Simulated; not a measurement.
# Run report: MoSe₂, single-point calculation

System: MoSe₂ (P-6m2, 3 atoms in the cell).
Method: DFT LDA, scalar-relativistic, plane waves, PAW, spin-polarised.

The structure was made by swapping elements on the sites of another compound; it need not be a known phase. It belongs to a series of runs on one base structure; here: Te -> Se on all its sites. Figures and captions count atoms from 1; the log counts them from 0 in places.

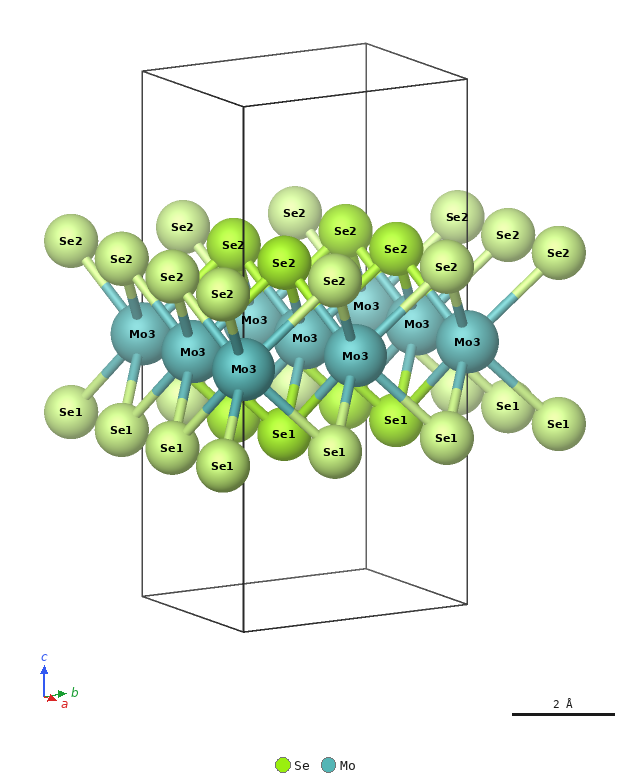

Figure 1. The input geometry (ball-and-stick view of the 2 × 2 repeat of the cell, with the vacuum cut short, seen slightly off an axis; neighbours outside the cell are drawn fainter; atoms are numbered from 1 in the order of the input). An atom can appear more than once, as a periodic image. Near neighbours in the periodic cell (some may lie outside the picture): Se has 3 Mo at 2.53 Å; Mo has 6 Se at 2.53 Å.

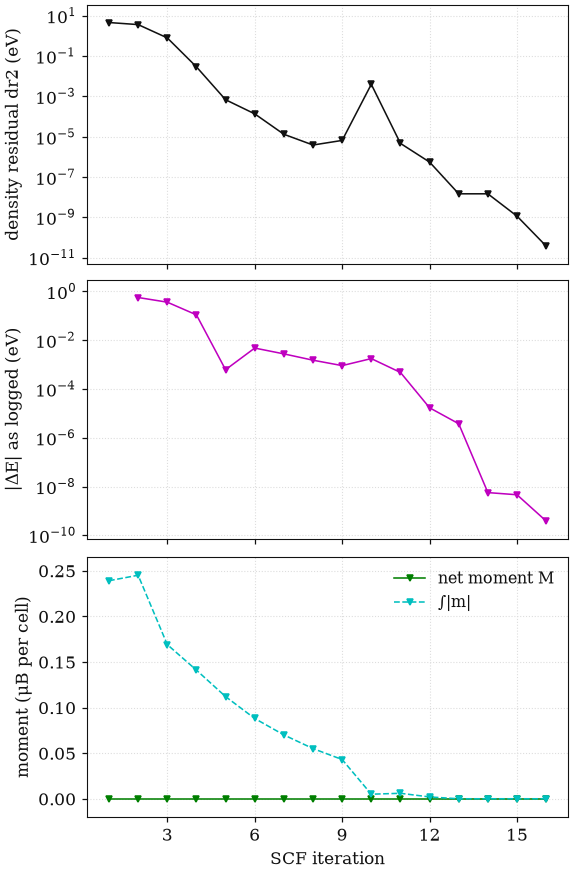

Figure 2. Convergence of the self-consistent field: density residual dr2, size of the energy change and magnetic moment against the SCF iteration. The residual comes down, with one marked jump up, by a factor of about 600, at step 10. The net moment stays at 0.0 μB per cell, and ∫|m| falls to zero.

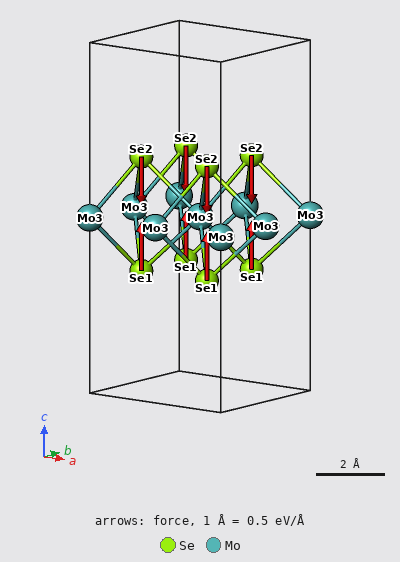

Figure 3. Forces on the atoms as red arrows (ball-and-stick view of the 2 × 2 repeat of the cell, with the vacuum cut short, seen slightly off an axis; atoms are numbered from 1 in the order of the input). The largest act on Se1, Se2 (0.73 eV/Å). The geometry is not a stationary point of this energy.

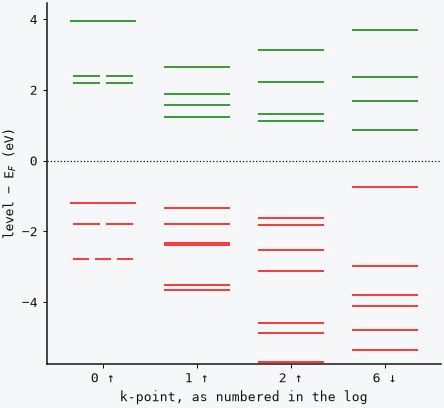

Figure 4. Kohn–Sham levels near the Fermi level (dotted) at the few k-points that the log prints; levels within 0.02 eV of each other stand side by side. Among these points the highest filled and lowest empty levels are 1.61 eV apart; the gap on the full mesh, 1.51 eV, has an edge at a point that isn't printed.

The input that produced these results follows, with the program's output.

The input
```yaml
crystal:
  lattice:
    - [3.267400661, 0.0, 0.0]
    - [-1.6337003305, 2.8296519768, 0.0]
    - [0.0, 0.0, 16.513327652]
  atoms:
    - { symbol: Se, position: [0.3333333333, 0.6666666667, 0.8975342419] }
    - { symbol: Se, position: [0.3333333333, 0.6666666667, 0.1024657581] }
    - { symbol: Mo, position: [0.0, 0.0, 0.0], spin: 1.0 }
basis:
  ecutwfc: 420
kpoints:
  mp_grid: { grid: [6, 6, 1] }
hamiltonian:
  xc: lda
scf:
  occupations: { method: gaussian, width: 0.1 }
  lower_state_search: "off"
output:
  forces: true
  stress: true
  eigenvalues: true
  populations: true
magnetization:
  spin_polarized: true
```

Run as:
```bash
dft run input.yaml --threads 1 --pin off --max-ram 2560MiB --backend cpu --events-out ev --progress --plain --runs-dir out
```

Log
```
Engine: dft, aarch64-unknown-linux-gnu
Pseudopotentials: kind: paw
Pseudopotential: Se, paw, valence charge 16, recommended cutoff 420 eV (normal), Se.paw
Pseudopotential: Mo, paw, valence charge 14, recommended cutoff 420 eV (normal), Mo.paw
Functional definition: SPW92
  exchange = slater_x
  correlation = pw_c
Crystal: 3 atoms, lattice volume = 152.676 Å³
Basis set: ecut = 420 eV, 3007 PW (Γ)
Bands: 29, of which v1, the nominal top of the filled ones, is band 23 counted from 1 (22 counted from 0)
Symmetry: 12 space group operations
Space group: P-6m2 (ITA 187), of the structure as read, at distance tolerance 5.3e-5 Å
Magnetic group: BNS 187.209 (UNI 1439), of the structure as read, at distance tolerance 5.3e-5 Å
k-points: 7 of 36 (time reversal used)
Non-local potential: Se, projectors of the file, l = 0: 2, l = 1: 2, l = 2: 3, l = 3: 1
Non-local potential: Mo, projectors of the file, l = 0: 3, l = 1: 2, l = 2: 2, l = 3: 1
PAW form: soft (Blöchl's): semilocal exchange-correlation on the pseudo side does not see the compensation charge
PAW frozen core: Se, regenerated for the run's functional, and the local potential with it (the file was generated under x = pbe(κ = 0.804, μ = 0.2195149727645171), c = pbe(β = 0.06672455060314922))
PAW frozen core: Mo, regenerated for the run's functional, and the local potential with it (the file was generated under x = pbe(κ = 0.804, μ = 0.2195149727645171), c = pbe(β = 0.06672455060314922))
PAW one-centre angular grid: Se, 590 points (default); XC on 64 Gauss nodes
PAW one-centre angular grid: Mo, 590 points (default); XC on 64 Gauss nodes
Initial density: superposition of atomic densities (neutral atoms: chi_scale 0, normalization atom)
Starting moments: Σ|m| = 1 μB on 1 of 3 sites
Initial wavefunctions: pseudopotential atomic-orbital guess
Functional: x = slater, c = lda
SCF iter   1: F=—  HF=-15612.425115 eV  |F-HF|=—  |Δ(HF+E_count)|=         —  Δρ=3.61e-2 (↑3.61e-2 ↓1.61e-2)  dr2=4.57e0  dr2_m=3.67e-1  M=0.000 μB ∫|m|=0.239 μB  β_m=0.30  ethr=3.10e-3  ⟨swp⟩=8.4  Hψ=1929  notcnv=0
preconditioner: auto → none  [insulator: Δε(μ)=1.150 eV  Ē_g=9.617 eV  σ=0.100 eV  W_gap=1.00  n_scr=16 (ndim 8)  ℏωp=12.7 eV  f_vac=0.587  D(μ)=0.00/eV (n_scr^D=0)  ε∞_Penn≈2.8]
SCF iter   2: F=—  HF=-15611.859266 eV  |F-HF|=—  |Δ(HF+E_count)|=   5.66e-1  Δρ=2.08e-2 (↑1.01e-2 ↓2.08e-2)  dr2=3.61e0  dr2_m=1.74e-1  M=0.000 μB ∫|m|=0.245 μB  β_m=0.30  ethr=3.10e-3  ⟨swp⟩=3.0  Hψ=804  notcnv=0  defer=25
SCF iter   3: F=—  HF=-15611.495167 eV  |F-HF|=—  |Δ(HF+E_count)|=   3.64e-1  Δρ=1.59e-2 (↑1.59e-2 ↓7.66e-3)  dr2=7.91e-1  dr2_m=1.01e-1  M=0.000 μB ∫|m|=0.169 μB  β_m=0.30  ethr=3.10e-3  ⟨swp⟩=2.6  Hψ=622  notcnv=0  defer=25
SCF iter   4: F=—  HF=-15611.385103 eV  |F-HF|=—  |Δ(HF+E_count)|=   1.10e-1  Δρ=7.31e-3 (↑6.43e-3 ↓7.31e-3)  dr2=2.90e-2  dr2_m=5.30e-2  M=0.000 μB ∫|m|=0.141 μB  β_m=0.30  ethr=1.72e-3  ⟨swp⟩=2.0  Hψ=583  notcnv=0  defer=26
SCF iter   5: F=—  HF=-15611.385723 eV  |F-HF|=—  |Δ(HF+E_count)|=   6.19e-4  Δρ=4.56e-3 (↑4.56e-3 ↓4.55e-3)  dr2=6.78e-4  dr2_m=2.88e-2  M=0.000 μB ∫|m|=0.112 μB  β_m=0.30  ethr=6.31e-5  ⟨swp⟩=2.6  Hψ=750  notcnv=0  defer=26
SCF iter   6: F=—  HF=-15611.390501 eV  |F-HF|=—  |Δ(HF+E_count)|=   4.78e-3  Δρ=3.45e-3 (↑3.31e-3 ↓3.45e-3)  dr2=1.35e-4  dr2_m=1.59e-2  M=0.000 μB ∫|m|=0.088 μB  β_m=0.30  ethr=1.47e-6  ⟨swp⟩=2.7  Hψ=719  notcnv=0  defer=26
SCF iter   7: F=—  HF=-15611.393256 eV  |F-HF|=—  |Δ(HF+E_count)|=   2.76e-3  Δρ=2.54e-3 (↑2.54e-3 ↓2.50e-3)  dr2=1.31e-5  dr2_m=8.88e-3  M=0.000 μB ∫|m|=0.070 μB  β_m=0.30  ethr=2.94e-7  ⟨swp⟩=2.1  Hψ=703  notcnv=0  defer=26
SCF iter   8: F=—  HF=-15611.394776 eV  |F-HF|=—  |Δ(HF+E_count)|=   1.52e-3  Δρ=1.90e-3 (↑1.88e-3 ↓1.90e-3)  dr2=3.84e-6  dr2_m=4.98e-3  M=0.000 μB ∫|m|=0.055 μB  β_m=0.30  ethr=2.84e-8  ⟨swp⟩=3.0  Hψ=782  notcnv=0  defer=26
Mixer restart at iter 8: flushing history
spin-set hold released at iteration 8 (site moments contracting): the magnetisation degrees of freedom join the quasi-Newton model from the next iteration; the mixer history was flushed
SCF iter   9: F=—  HF=-15611.395687 eV  |F-HF|=—  |Δ(HF+E_count)|=   9.11e-4  Δρ=1.44e-3 (↑1.44e-3 ↓1.40e-3)  dr2=6.49e-6  dr2_m=2.82e-3  M=0.000 μB ∫|m|=0.043 μB  β_m=0.65  ethr=8.35e-9  ⟨swp⟩=3.0  Hψ=793  notcnv=0  defer=26
SCF iter  10: F=—  HF=-15611.397453 eV  |F-HF|=—  |Δ(HF+E_count)|=   1.77e-3  Δρ=5.05e-4 (↑3.40e-4 ↓5.05e-4)  dr2=3.95e-3  dr2_m=1.47e-5  M=0.000 μB ∫|m|=0.005 μB  β_m=0.40  ethr=8.35e-9  ⟨swp⟩=4.1  Hψ=949  notcnv=0  defer=26
SCF iter  11: F=—  HF=-15611.396974 eV  |F-HF|=—  |Δ(HF+E_count)|=   4.79e-4  Δρ=1.26e-4 (↑1.26e-4 ↓1.07e-4)  dr2=4.63e-6  dr2_m=1.89e-5  M=0.000 μB ∫|m|=0.006 μB  β_m=0.70  ethr=8.35e-9  ⟨swp⟩=4.0  Hψ=929  notcnv=0  defer=26
SCF iter  12: F=—  HF=-15611.396991 eV  |F-HF|=—  |Δ(HF+E_count)|=   1.70e-5  Δρ=5.22e-5 (↑5.22e-5 ↓4.54e-5)  dr2=5.47e-7  dr2_m=3.32e-6  M=0.000 μB ∫|m|=0.002 μB  β_m=0.85  ethr=8.35e-9  ⟨swp⟩=2.0  Hψ=522  notcnv=0  defer=26
iter 13 did not close the SCF: its close was put off for the exchange–correlation potential of the local minority spin (scf_convergence_deferred on its scf_iter line)
SCF iter  13: F=-15611.396995 eV  HF=-15611.396995 eV  |F-HF|=8.76e-9  |Δ(HF+E_count)|=   3.77e-6  Δρ=2.41e-6 (↑2.41e-6 ↓1.92e-6)  dr2=1.46e-8  dr2_m=4.72e-9  M=0.000 μB ∫|m|=0.000 μB  β_m=0.86  ethr=2.17e-10  ⟨swp⟩=10.9  Hψ=2318  notcnv=0
iter 14 did not close the SCF: its close was put off for a magnetic moment that had not settled (scf_convergence_deferred on its scf_iter line)
SCF iter  14: F=-15611.396995 eV  HF=-15611.396995 eV  |F-HF|=1.32e-8  |Δ(HF+E_count)|=   5.66e-9  Δρ=1.16e-6 (↑1.11e-6 ↓1.16e-6)  dr2=1.46e-8  dr2_m=1.91e-10  M=0.000 μB ∫|m|=0.000 μB  β_m=0.68  ethr=3.18e-11  ⟨swp⟩=1.8  Hψ=1360  notcnv=0
iter 15 met the thresholds in force, and the SCF goes on: an eigenvalue changes by 1.31 meV, over its tolerance of 1.00 meV (output.eigenvalues, Limitations)
SCF iter  15: F=-15611.396995 eV  HF=-15611.396995 eV  |F-HF|=1.04e-9  |Δ(HF+E_count)|=   4.61e-9  Δρ=3.69e-7 (↑3.45e-7 ↓3.69e-7)  dr2=1.14e-9  dr2_m=2.38e-11  M=0.000 μB ∫|m|=0.000 μB  β_m=0.70  ethr=3.18e-11  ⟨swp⟩=2.0  Hψ=1209  notcnv=0
SCF iter  16: F=-15611.396995 eV  HF=-15611.396995 eV  |F-HF|=6.73e-11  |Δ(HF+E_count)|=  3.86e-10  Δρ=6.80e-8 (↑6.60e-8 ↓6.80e-8)  dr2=3.74e-11  dr2_m=1.78e-12  M=0.000 μB ∫|m|=0.000 μB  ethr=2.47e-12  ⟨swp⟩=1.2  Hψ=1106  notcnv=0
WARN: the starting moments were not kept: the SCF closed with an absolute magnetisation of 1.0e-6 μB, where they sum to 1 μB in size (1 site). That is at most 0.1 of that sum. Measured as dr2_m measures the in/out step, that magnetisation stands 7.6e-14 eV from none, at or under the dr2_threshold of 1.0e-7 eV: it is no larger than a step whose dr2_m would equal this threshold. The system may hold no moment; this SCF shows only that its start led to no more than that. To try another start: raise the starting moments (crystal.atoms[].spin, magnetization.per_species, magnetization.initial_magnetization, or on a non-collinear deck that types none of these the spinor_matrix: blocks that start its atoms; where the total moment is fixed, keep their sum and leave initial_magnetization as it is; typed ones take the place of any that the run laid by itself, positive ones on a crystal's lanthanoids without a Hubbard term where scf.initial_density.shell_occupations: [] is typed) or, if the notice of its spin-set hold's release reads "site moments contracting" or "site moments show no strong build", lengthen the hold (scf.mixing.spin_hold: { on: { confirm: 4 } }). Each may lead to a state that holds a moment. A second SCF, from the converged charge density, with the starting moments and any scf.initial_density.shell_occupations laid on it anew, would have followed, and was not run: the deck does not ask for one (magnetization.retry_lost_moments is false, the default). To let it run, set magnetization.retry_lost_moments: true and run the deck again, where that key's refused combinations let it; where memory then withholds it, that run's warning says so.
SCF 1 converged in 16 iterations: F = -15611.396995 eV  dr2 = 3.74e-11
  greatest PAW one-centre occupation: 1.000 electrons in one spin orbital (limit 2), on the Se atom at site 1 (counted from 0), in its partial waves of l = 2
SCF converged after 16 iterations
an eigenvalue changed by more than its tolerance at an iteration that met the thresholds in force, so the SCF went on 1 time: the last check found none over its tolerance
Magnetization: 0.0000 μB (23.0000 up, 23.0000 down)
Absolute magnetization: 0.0000 μB (∫|ρ↑−ρ↓|, with the PAW one-centre terms)
Spin contamination: 0.0000 ħ² per cell (⟨S²⟩ above its minimum at these occupations)
Per-site moments (μB) at R_I (Å): [(-1.792881486973405e-7, 1.045316920658606), (-1.7928814856074798e-7, 1.045316920658606), (7.388921214137079e-8, 1.045316920658606)]
Free energy (F): -15611.396995 eV
Harris-Foulkes:  -15611.396995 eV  (|F-HF|=6.73e-11)
Internal energy: -15611.396995 eV  (E = F + TS)
E sigma→0 (E₀):  -15611.396995 eV
Fermi energy:    2.095146 eV
--- Per-component energies (eV) ---
  E_band       = -1307.853313
  E_kinetic    = 680.438364
  E_local      = -32249.035839  (includes V_loc(G=0)·N_el)
  E_nonlocal   = -1029.773354
  E_hartree    = 15718.992606
  E_xc         = -390.192498
  E_vxc        = -426.397820  (∫ρ·V_xc dr)
  E_paw        = -6743.673319  (= ΣΔE_a)
  E_vpaw       = 278.930708  (= ΣTr[D̂ρ^β])
  E_aug_tail   = -0.001182  (compensation charges beyond the density's cutoff)
  E_ewald      = 8396.940687
  E_core_change = 4.907541  (= ΣΔE_core)
  E_smearing   = -0.000000  (= −TS)
  E_closure    = -0.000000  (closes the sum)
  Σ components = -15611.396995   (vs F -15611.396995, Δ=0.00e0)
--- Forces (eV/Å), atoms counted from 1 ---
  atom   1  Se     0.00000000    -0.00000000     0.72943525
  atom   2  Se     0.00000000    -0.00000000    -0.72943525
  atom   3  Mo    -0.00000000     0.00000000     0.00000000
  max |Σ_I F_I| component: 4.68e-17 eV/Å
--- Stress (GPa, compression-positive) ---
       -1.530822       0.000000       0.000000
        0.000000      -1.530822       0.000000
        0.000000       0.000000      -2.590783
  P = ⅓ Tr σ = -1.8841 GPa (-18.841 kbar)
--- Band table (eV; the first three rows and the last of 14) ---
  k-point 0 ↑: bands = ["-59.3229", "-46.1801", "-46.1801", "-46.1797", "-46.1797", "-46.1426", "-46.1426", "-46.1418", "-46.1418", "-46.1283", "-46.1266", "-33.5571", "-33.3240", "-33.3240", "-12.9873", "-12.0289", "-4.1458", "-0.6877", "-0.6727", "-0.6727", "0.3161", "0.3161", "0.8920", "4.2858", "4.2858", "4.4858", "4.4858", "6.0428", "6.6039"]
  k-point 1 ↑: bands = ["-59.3164", "-46.1799", "-46.1798", "-46.1788", "-46.1786", "-46.1428", "-46.1427", "-46.1424", "-46.1419", "-46.1278", "-46.1260", "-33.5415", "-33.3961", "-33.3405", "-12.6072", "-11.8127", "-3.6924", "-1.5653", "-1.4294", "-0.2951", "-0.2285", "0.2998", "0.7626", "3.3331", "3.6780", "3.9915", "4.7377", "6.7032", "7.1321"]
  k-point 2 ↑: bands = ["-59.3033", "-46.1801", "-46.1795", "-46.1764", "-46.1762", "-46.1435", "-46.1431", "-46.1430", "-46.1421", "-46.1266", "-46.1247", "-33.5378", "-33.5102", "-33.3732", "-11.6973", "-11.3039", "-3.5968", "-2.7787", "-2.5032", "-1.0286", "-0.4341", "0.2845", "0.4790", "3.2155", "3.4071", "4.3159", "5.2388", "7.8444", "8.3328"]
  k-point 6 ↓: bands = ["-59.2935", "-46.1778", "-46.1770", "-46.1769", "-46.1768", "-46.1443", "-46.1437", "-46.1430", "-46.1423", "-46.1259", "-46.1239", "-33.5375", "-33.5044", "-33.4867", "-10.8414", "-10.8103", "-3.7558", "-3.2593", "-2.6847", "-2.0118", "-1.6941", "-0.8745", "1.3454", "2.9595", "3.7737", "4.4599", "5.7976", "7.9722", "8.0259"]
--- Löwdin populations: 3 sites ---
  site symbol       q [e]    m [muB]
     0     Se     16.0359    -0.0000
     1     Se     16.0359    -0.0000
     2     Mo     13.7580     0.0000
  spilling = 0.003698 (of n_electrons = 46.000000)
```

File populations.tsv
```
# site	symbol	l	j	q_up	q_dn
# orbitals = lowdin
# n_electrons = 46.000000
# spilling = 0.003698
0	Se	0_4S	-	0.910614	0.910614
0	Se	1_4P	-	2.107445	2.107445
0	Se	2_3D	-	4.999906	4.999906
1	Se	0_4S	-	0.910614	0.910614
1	Se	1_4P	-	2.107445	2.107445
1	Se	2_3D	-	4.999906	4.999906
2	Mo	0_4S	-	0.985345	0.985345
2	Mo	0_5S	-	0.255702	0.255702
2	Mo	1_4P	-	2.997628	2.997628
2	Mo	2_4D	-	2.640337	2.640337
```

Summary

| quantity | value |
| --- | --- |
| outcome | converged |
| space group (tolerance 0.01 Å) | P-6m2 (187) |
| electrons treated | 46 |
| free energy | −15611.3970 eV |
| Fermi energy | 2.095 eV |
| gap on the k-point mesh | 1.51 eV |
| net moment of the cell | 0.00 μB |
| integrated absolute moment | 0.00 μB |
| pressure | −1.88 GPa |
| largest force (length of the vector) | 0.729 eV/Å |
| hardware | 1 thread of Arm Neoverse V2, 24 GiB of memory available, shared host |
| wall time | 9.2 s |
| peak memory | 0.36 GiB |

Notes

Warnings of the run: starting moments were lost or changed.
